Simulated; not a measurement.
Field-gradient calculation of LiBH$_{4}$

The run: field-gradient calculation of LiBH$_{4}$ (Pnma, 24 atoms in the cell). Method and program: DFT, PBE, plane-wave PAW, default files, scalar-relativistic, no spin polarisation.

The structure derives from a Materials Project entry. Figures and captions count atoms from 1; the log counts them from 0 in places.

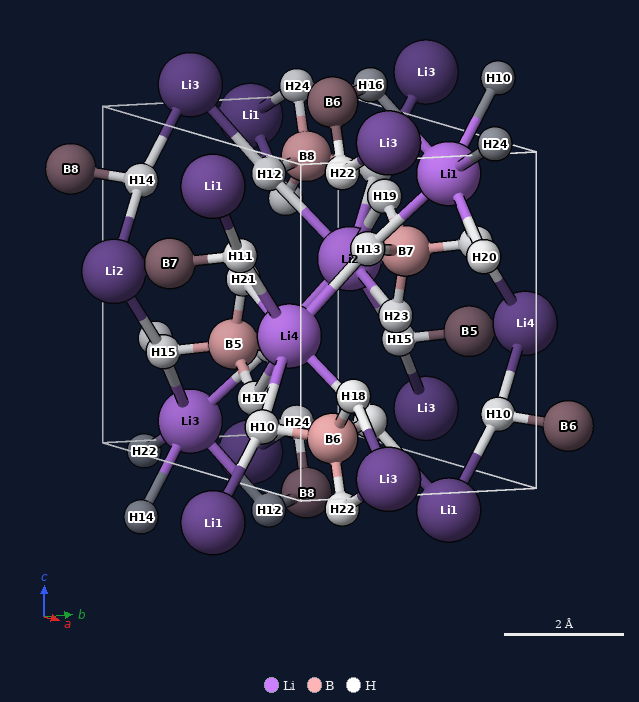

Fig. 1: The input geometry (ball-and-stick view of the cell of the calculation, seen slightly off an axis; neighbours outside the cell are drawn fainter; atoms are numbered from 1 in the order of the input).

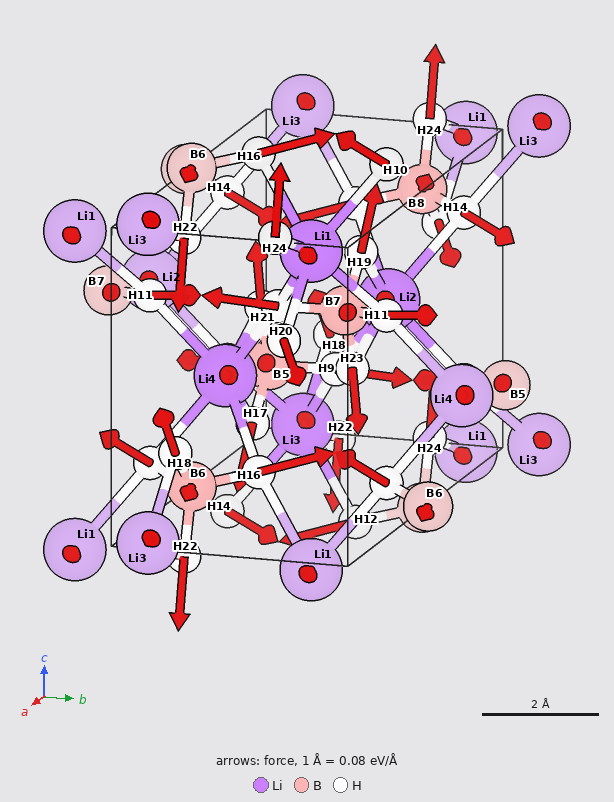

Fig. 2: Forces on the atoms as red arrows (ball-and-stick view of the cell of the calculation, seen slightly off an axis; neighbours outside the cell are drawn fainter; atoms are numbered from 1 in the order of the input). The largest act on H9, H10, H11, H12, H13, H14 and 6 more (0.11 eV/Å); H21, H22, H23, H24 (0.11 eV/Å); all 4 Li atoms (0.04 eV/Å). The geometry is not a stationary point of this energy.

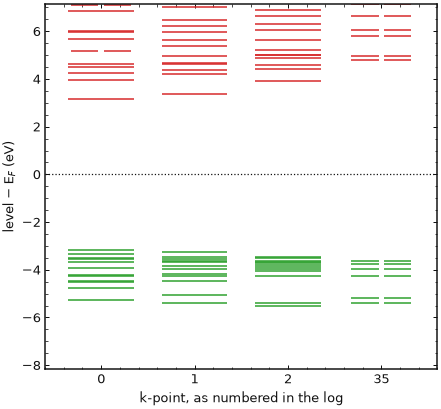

Fig. 3: Kohn–Sham levels near the Fermi level (dotted) at the few k-points that the log prints; levels within 0.02 eV of each other stand side by side. Among these points the highest filled and lowest empty levels are 6.33 eV apart, which is the gap on the mesh.

These pictures come from the run below.

**Input**
```yaml
crystal:
  lattice:
    - [8.49144614, 0.0, 0.0]
    - [0.0, 4.31741765, 0.0]
    - [0.0, 0.0, 5.7109658]
  atoms:
    - { symbol: Li, position: [0.85447542, 0.75, 0.91973945] }
    - { symbol: Li, position: [0.35447542, 0.75, 0.58026055] }
    - { symbol: Li, position: [0.14552458, 0.25, 0.08026055] }
    - { symbol: Li, position: [0.64552458, 0.25, 0.41973945] }
    - { symbol: B, position: [0.36306075, 0.25, 0.34745546] }
    - { symbol: B, position: [0.86306075, 0.25, 0.15254454] }
    - { symbol: B, position: [0.63693925, 0.75, 0.65254454] }
    - { symbol: B, position: [0.13693925, 0.75, 0.84745546] }
    - { symbol: H, position: [0.28131952, 0.47926711, 0.31852877] }
    - { symbol: H, position: [0.78131952, 0.02073289, 0.18147123] }
    - { symbol: H, position: [0.71868048, 0.97926711, 0.68147123] }
    - { symbol: H, position: [0.21868048, 0.52073289, 0.81852877] }
    - { symbol: H, position: [0.71868048, 0.52073289, 0.68147123] }
    - { symbol: H, position: [0.21868048, 0.97926711, 0.81852877] }
    - { symbol: H, position: [0.28131952, 0.02073289, 0.31852877] }
    - { symbol: H, position: [0.78131952, 0.47926711, 0.18147123] }
    - { symbol: H, position: [0.46875141, 0.25, 0.20368014] }
    - { symbol: H, position: [0.96875141, 0.25, 0.29631986] }
    - { symbol: H, position: [0.53124859, 0.75, 0.79631986] }
    - { symbol: H, position: [0.03124859, 0.75, 0.70368014] }
    - { symbol: H, position: [0.41201808, 0.25, 0.54853044] }
    - { symbol: H, position: [0.91201808, 0.25, 0.95146956] }
    - { symbol: H, position: [0.58798192, 0.75, 0.45146956] }
    - { symbol: H, position: [0.08798192, 0.75, 0.04853044] }
kpoints:
  mp_grid: { grid: [4, 7, 5] }
scf:
  occupations: { method: fermi_dirac, width: 0.02 }
hamiltonian:
  xc: pbe
  pseudopotentials: { kind: paw }
output:
  forces: true
  stress: true
  populations: true
  efg:
    quadrupole_moments_barn: { Li: -0.0401, B: 0.04059, H: 0.00285783 }
    contact_densities: true
```

Run as:
```bash
dft run input.yaml --threads 1 --pin off --max-ram 2560MiB --backend cpu --events-out ev --progress --plain --runs-dir out
```

**Log**
```
Engine: dft, aarch64-unknown-linux-gnu
Pseudopotentials: kind: paw
Pseudopotential: Li, paw, valence charge 3, recommended cutoff 420 eV (normal), Li.paw
Pseudopotential: B, paw, valence charge 3, recommended cutoff 420 eV (normal), B.paw
Pseudopotential: H, paw, valence charge 1, recommended cutoff 420 eV (normal), H.paw
Functional definition: PBE
  parameter kappa = 0.804
  parameter beta = 0.06672455060314922
  exchange = pbe_x(kappa = kappa, mu = beta*pi^2/3)
  correlation = pbe_c(beta = beta)
Crystal: 24 atoms, lattice volume = 209.370 Å³
Basis set: ecut = 420 eV, 4097 PW (Γ), exchange–correlation on 120×60×80 points (8 copies of the dense FFT grid, shifted against one another)
Bands: 44, of which v1, the nominal top of the filled ones, is band 20 counted from 1 (19 counted from 0)
Symmetry: 8 space group operations
Space group: Pnma (ITA 62), of the structure as read, at distance tolerance 5.9e-5 Å
k-points: 36 of 140
Non-local potential: Li, projectors of the file, l = 0: 3, l = 1: 2, l = 2: 1
Non-local potential: B, projectors of the file, l = 0: 2, l = 1: 2, l = 2: 1
Non-local potential: H, projectors of the file, l = 0: 2, l = 1: 1
PAW form: soft (Blöchl's): semilocal exchange-correlation on the pseudo side does not see the compensation charge
PAW one-centre angular grid: Li, 110 points (default); XC on 64 Gauss nodes
PAW one-centre angular grid: B, 110 points (default); XC on 64 Gauss nodes
PAW one-centre angular grid: H, 110 points (default); XC on 64 Gauss nodes
Initial density: superposition of atomic densities (neutral atoms: chi_scale 0, normalization atom), corrected by the library's trained network
Initial wavefunctions: pseudopotential atomic-orbital guess
Functional: x = pbe(κ = 0.804, μ = 0.2195149727645171), c = pbe(β = 0.06672455060314922)
SCF iter   1: F=—  HF=-1704.446196 eV  |F-HF|=—  |Δ(HF+E_count)|=         —  Δρ=1.36e-3  dr2=4.10e-3  ethr=1.77e-3  ⟨swp⟩=6.1  Hψ=7954  notcnv=0  defer=268
preconditioner: auto → Resta (q_TF=auto, 2.071 Å⁻¹)  ε∞=2.3  [insulator: Δε(μ)=6.331 eV  Ē_g=12.872 eV  σ=0.020 eV  W_gap=1.00  n_scr=32 (ndim 8)  ℏωp=14.5 eV  f_vac=0.080  D(μ)=0.00/eV (n_scr^D=0)  ε∞_Penn≈2.3]
SCF iter   2: F=—  HF=-1704.447860 eV  |F-HF|=—  |Δ(HF+E_count)|=   1.66e-3  Δρ=7.62e-4  dr2=1.42e-3  ethr=1.02e-5  ⟨swp⟩=2.6  Hψ=2403  notcnv=0  defer=649
SCF iter   3: F=—  HF=-1704.449425 eV  |F-HF|=—  |Δ(HF+E_count)|=   1.57e-3  Δρ=9.84e-5  dr2=2.22e-5  ethr=3.55e-6  ⟨swp⟩=2.0  Hψ=1726  notcnv=0  defer=649
SCF iter   4: F=—  HF=-1704.449443 eV  |F-HF|=—  |Δ(HF+E_count)|=   1.85e-5  Δρ=2.89e-5  dr2=2.23e-6  ethr=5.54e-8  ⟨swp⟩=2.0  Hψ=1470  notcnv=0  defer=649
iter 5 did not close the SCF: its close was put off for the readings that it lacked (scf_convergence_deferred on its scf_iter line)
SCF iter   5: F=-1704.449449 eV  HF=-1704.449449 eV  |F-HF|=3.12e-8  |Δ(HF+E_count)|=   5.37e-6  Δρ=5.82e-6  dr2=7.41e-8  ethr=5.58e-9  ⟨swp⟩=2.0  Hψ=1511  notcnv=0  defer=649
SCF iter   6: F=-1704.449449 eV  HF=-1704.449449 eV  |F-HF|=4.54e-9  |Δ(HF+E_count)|=   5.18e-8  Δρ=1.83e-6  dr2=8.47e-9  ethr=1.85e-10  ⟨swp⟩=10.6  Hψ=9343  notcnv=0
SCF 1 converged in 6 iterations: F = -1704.449449 eV  dr2 = 8.47e-9
  greatest PAW one-centre occupation: 1.000 electrons in one spin orbital (limit 2), on the Li atom at site 2 (counted from 0), in its partial waves of l = 0
SCF converged after 6 iterations
Free energy (F): -1704.449449 eV
Harris-Foulkes:  -1704.449449 eV  (|F-HF|=4.54e-9)
Internal energy: -1704.449449 eV  (E = F + TS)
E sigma→0 (E₀):  -1704.449449 eV
Fermi energy:    0.519893 eV
--- Per-component energies (eV) ---
  E_band       = -523.797467
  E_kinetic    = 512.607825
  E_local      = -1270.297442  (includes V_loc(G=0)·N_el)
  E_nonlocal   = -60.920081
  E_hartree    = 383.400221
  E_xc         = -319.647299
  E_vxc        = -398.500518  (∫ρ·V_xc dr)
  E_paw        = -408.106531  (= ΣΔE_a)
  E_vpaw       = -73.468530  (= ΣTr[D̂ρ^β])
  E_aug_tail   = -0.021011  (compensation charges beyond the density's cutoff)
  E_ewald      = -541.465130
  E_smearing   = -0.000000  (= −TS)
  E_closure    = -0.000000  (closes the sum)
  Σ components = -1704.449449   (vs F -1704.449449, Δ=0.00e0)
--- Forces (eV/Å), atoms counted from 1 ---
  atom   1  Li     0.03585467     0.00000000    -0.00707736
  atom   2  Li     0.03585467     0.00000000     0.00707736
  atom   3  Li    -0.03585467     0.00000000     0.00707736
  atom   4  Li    -0.03585467     0.00000000    -0.00707736
  atom   5  B      0.03009052     0.00000000     0.01473848
  atom   6  B      0.03009052     0.00000000    -0.01473848
  atom   7  B     -0.03009052     0.00000000    -0.01473848
  atom   8  B     -0.03009052     0.00000000     0.01473848
  atom   9  H     -0.05719831     0.09411249    -0.02241235
  atom  10  H     -0.05719831    -0.09411249     0.02241235
  atom  11  H      0.05719831     0.09411249     0.02241235
  atom  12  H      0.05719831    -0.09411249    -0.02241235
  atom  13  H      0.05719831    -0.09411249     0.02241235
  atom  14  H      0.05719831     0.09411249    -0.02241235
  atom  15  H     -0.05719831    -0.09411249    -0.02241235
  atom  16  H     -0.05719831     0.09411249     0.02241235
  atom  17  H      0.06922923     0.00000000    -0.08299141
  atom  18  H      0.06922923     0.00000000     0.08299141
  atom  19  H     -0.06922923     0.00000000     0.08299141
  atom  20  H     -0.06922923     0.00000000    -0.08299141
  atom  21  H      0.02609916     0.00000000     0.10235572
  atom  22  H      0.02609916     0.00000000    -0.10235572
  atom  23  H     -0.02609916     0.00000000    -0.10235572
  atom  24  H     -0.02609916     0.00000000     0.10235572
  max |Σ_I F_I| component: 3.47e-17 eV/Å
--- Stress (GPa, compression-positive) ---
        0.932348       0.000000       0.000000
        0.000000       1.166466       0.000000
        0.000000       0.000000       1.128903
  P = ⅓ Tr σ = 1.0759 GPa (10.759 kbar)
--- PAW observables at the nuclei: V_zz in 10²¹ V/m², potentials from the cell's mean, atoms counted from 1 ---
  atom   1  Li V_zz =    -0.017124   η = 0.5522   by run symmetry: allowed   C_q = +0.0166 MHz
            electrostatic potential = -161.139407 V   contact ρ = 94.367084 e/Å³
  atom   2  Li V_zz =    -0.017124   η = 0.5522   by run symmetry: allowed   C_q = +0.0166 MHz
            electrostatic potential = -161.139407 V   contact ρ = 94.367084 e/Å³
  atom   3  Li V_zz =    -0.017124   η = 0.5522   by run symmetry: allowed   C_q = +0.0166 MHz
            electrostatic potential = -161.139407 V   contact ρ = 94.367084 e/Å³
  atom   4  Li V_zz =    -0.017124   η = 0.5522   by run symmetry: allowed   C_q = +0.0166 MHz
            electrostatic potential = -161.139407 V   contact ρ = 94.367084 e/Å³
  atom   5  B  V_zz =    -0.189691   η = 0.0074   by run symmetry: allowed   C_q = -0.1862 MHz
            electrostatic potential = -317.859903 V   contact ρ = 486.015736 e/Å³
  atom   6  B  V_zz =    -0.189691   η = 0.0074   by run symmetry: allowed   C_q = -0.1862 MHz
            electrostatic potential = -317.859903 V   contact ρ = 486.015736 e/Å³
  atom   7  B  V_zz =    -0.189691   η = 0.0074   by run symmetry: allowed   C_q = -0.1862 MHz
            electrostatic potential = -317.859903 V   contact ρ = 486.015736 e/Å³
  atom   8  B  V_zz =    -0.189691   η = 0.0074   by run symmetry: allowed   C_q = -0.1862 MHz
            electrostatic potential = -317.859903 V   contact ρ = 486.015736 e/Å³
  atom   9  H  V_zz =    +1.739047   η = 0.2368   by run symmetry: allowed   C_q = +0.1202 MHz
            electrostatic potential = -35.643363 V   contact ρ = 3.187850 e/Å³
  atom  10  H  V_zz =    +1.739047   η = 0.2368   by run symmetry: allowed   C_q = +0.1202 MHz
            electrostatic potential = -35.643363 V   contact ρ = 3.187850 e/Å³
  atom  11  H  V_zz =    +1.739047   η = 0.2368   by run symmetry: allowed   C_q = +0.1202 MHz
            electrostatic potential = -35.643363 V   contact ρ = 3.187850 e/Å³
  atom  12  H  V_zz =    +1.739047   η = 0.2368   by run symmetry: allowed   C_q = +0.1202 MHz
            electrostatic potential = -35.643363 V   contact ρ = 3.187850 e/Å³
  atom  13  H  V_zz =    +1.739047   η = 0.2368   by run symmetry: allowed   C_q = +0.1202 MHz
            electrostatic potential = -35.643363 V   contact ρ = 3.187850 e/Å³
  atom  14  H  V_zz =    +1.739047   η = 0.2368   by run symmetry: allowed   C_q = +0.1202 MHz
            electrostatic potential = -35.643363 V   contact ρ = 3.187850 e/Å³
  atom  15  H  V_zz =    +1.739047   η = 0.2368   by run symmetry: allowed   C_q = +0.1202 MHz
            electrostatic potential = -35.643363 V   contact ρ = 3.187850 e/Å³
  atom  16  H  V_zz =    +1.739047   η = 0.2368   by run symmetry: allowed   C_q = +0.1202 MHz
            electrostatic potential = -35.643363 V   contact ρ = 3.187850 e/Å³
  atom  17  H  V_zz =    +1.794133   η = 0.1404   by run symmetry: allowed   C_q = +0.1240 MHz
            electrostatic potential = -35.981515 V   contact ρ = 3.168041 e/Å³
  atom  18  H  V_zz =    +1.794133   η = 0.1404   by run symmetry: allowed   C_q = +0.1240 MHz
            electrostatic potential = -35.981515 V   contact ρ = 3.168041 e/Å³
  atom  19  H  V_zz =    +1.794133   η = 0.1404   by run symmetry: allowed   C_q = +0.1240 MHz
            electrostatic potential = -35.981515 V   contact ρ = 3.168041 e/Å³
  atom  20  H  V_zz =    +1.794133   η = 0.1404   by run symmetry: allowed   C_q = +0.1240 MHz
            electrostatic potential = -35.981515 V   contact ρ = 3.168041 e/Å³
  atom  21  H  V_zz =    +1.716431   η = 0.0258   by run symmetry: allowed   C_q = +0.1186 MHz
            electrostatic potential = -35.476102 V   contact ρ = 3.159027 e/Å³
  atom  22  H  V_zz =    +1.716431   η = 0.0258   by run symmetry: allowed   C_q = +0.1186 MHz
            electrostatic potential = -35.476102 V   contact ρ = 3.159027 e/Å³
  atom  23  H  V_zz =    +1.716431   η = 0.0258   by run symmetry: allowed   C_q = +0.1186 MHz
            electrostatic potential = -35.476102 V   contact ρ = 3.159027 e/Å³
  atom  24  H  V_zz =    +1.716431   η = 0.0258   by run symmetry: allowed   C_q = +0.1186 MHz
            electrostatic potential = -35.476102 V   contact ρ = 3.159027 e/Å³
--- Band table (eV; the first three rows and the last of 36) ---
  k-point 0: bands = ["-45.6187", "-45.6180", "-45.6167", "-45.6160", "-9.6206", "-8.8701", "-8.8236", "-8.2350", "-4.7417", "-4.2483", "-3.9827", "-3.9358", "-3.7443", "-3.7069", "-3.4012", "-3.1552", "-3.0389", "-2.9937", "-2.8302", "-2.6558", "3.6782", "4.4814", "4.7786", "5.0150", "5.1376", "5.6804", "5.6979", "6.1876", "6.4903", "6.5407", "7.3759", "7.6066", "7.6107", "8.2747", "9.0472", "9.2720", "9.8907", "10.2363", "10.3967", "10.5203", "10.7136", "10.8568", "10.8695", "11.0865"]
  k-point 1: bands = ["-45.6187", "-45.6181", "-45.6167", "-45.6161", "-9.5471", "-8.9270", "-8.7742", "-8.3119", "-4.8735", "-4.5295", "-3.9438", "-3.7410", "-3.6687", "-3.4477", "-3.3357", "-3.1653", "-3.0933", "-3.0149", "-2.9325", "-2.7325", "3.9014", "4.7243", "4.8937", "5.1378", "5.1939", "5.4824", "5.8879", "6.1695", "6.5014", "6.7369", "6.9767", "7.5194", "7.8767", "8.5258", "8.7000", "9.1935", "9.6866", "9.7410", "9.8912", "10.0010", "10.5207", "10.5797", "10.7054", "11.7942"]
  k-point 2: bands = ["-45.6185", "-45.6182", "-45.6165", "-45.6163", "-9.3498", "-9.1050", "-8.6444", "-8.4761", "-4.9895", "-4.8626", "-3.7269", "-3.5257", "-3.4608", "-3.3827", "-3.2695", "-3.1815", "-3.1585", "-3.0940", "-2.9698", "-2.9282", "4.4525", "4.9285", "5.0906", "5.3896", "5.5150", "5.5374", "5.7443", "6.1505", "6.5794", "6.8039", "7.1520", "7.4073", "7.9118", "7.9761", "7.9880", "8.6659", "8.9419", "9.0475", "9.7080", "10.2064", "10.6457", "10.7769", "10.9969", "11.7424"]
  k-point 35: bands = ["-45.6175", "-45.6175", "-45.6171", "-45.6171", "-8.7340", "-8.7340", "-8.5536", "-8.5536", "-4.8577", "-4.8577", "-4.6604", "-4.6604", "-3.7491", "-3.7491", "-3.4305", "-3.4305", "-3.2422", "-3.2422", "-3.1323", "-3.1323", "5.3055", "5.3055", "5.4736", "5.4736", "6.3157", "6.3157", "6.5867", "6.5867", "7.1698", "7.1698", "7.6482", "7.6482", "8.2415", "8.2415", "8.5742", "8.5742", "9.4885", "9.4885", "10.0668", "10.0668", "10.5739", "10.5739", "11.3369", "11.3369"]
--- Löwdin populations: 24 sites ---
  site symbol       q [e]
     0     Li      2.1247
     1     Li      2.1247
     2     Li      2.1247
     3     Li      2.1247
     4      B      3.7897
     5      B      3.7897
     6      B      3.7897
     7      B      3.7897
     8      H      1.0158
     9      H      1.0158
    10      H      1.0158
    11      H      1.0158
    12      H      1.0158
    13      H      1.0158
    14      H      1.0158
    15      H      1.0158
    16      H      0.9897
    17      H      0.9897
    18      H      0.9897
    19      H      0.9897
    20      H      1.0022
    21      H      1.0022
    22      H      1.0022
    23      H      1.0022
  spilling = 0.006209 (of n_electrons = 40.000000)
```

**File populations.tsv**
```
# site	symbol	l	j	q
# orbitals = lowdin
# n_electrons = 40.000000
# spilling = 0.006209
0	Li	0_1S	-	1.971212
0	Li	0_2S	-	0.153481
1	Li	0_1S	-	1.971212
1	Li	0_2S	-	0.153481
2	Li	0_1S	-	1.971212
2	Li	0_2S	-	0.153481
3	Li	0_1S	-	1.971212
3	Li	0_2S	-	0.153481
4	B	0_2S	-	0.800791
4	B	1_2P	-	2.988881
5	B	0_2S	-	0.800791
5	B	1_2P	-	2.988881
6	B	0_2S	-	0.800791
6	B	1_2P	-	2.988881
7	B	0_2S	-	0.800791
7	B	1_2P	-	2.988881
8	H	0_1S	-	1.015838
9	H	0_1S	-	1.015838
10	H	0_1S	-	1.015838
11	H	0_1S	-	1.015838
12	H	0_1S	-	1.015838
13	H	0_1S	-	1.015838
14	H	0_1S	-	1.015838
15	H	0_1S	-	1.015838
16	H	0_1S	-	0.989679
17	H	0_1S	-	0.989679
18	H	0_1S	-	0.989679
19	H	0_1S	-	0.989679
20	H	0_1S	-	1.002192
21	H	0_1S	-	1.002192
22	H	0_1S	-	1.002192
23	H	0_1S	-	1.002192
```

**Key numbers**

```tsv
quantity	value
outcome	converged
space group (tolerance 0.01 Å)	Pnma (62)
electrons treated	40
free energy	−1704.4494 eV
Fermi energy	0.520 eV
gap on the k-point mesh	6.33 eV
pressure	1.08 GPa
field gradient V_zz (10²¹ V/m²)	Li −0.0171, Li −0.0171, Li −0.0171, Li −0.0171, B −0.19, B −0.19, B −0.19, B −0.19 (the first 8 of 24 sites)
largest force (length of the vector)	0.112 eV/Å
hardware	1 thread of Arm Neoverse V2, 24 GiB of memory available, shared host
wall time	20 s
peak memory	0.55 GiB
```
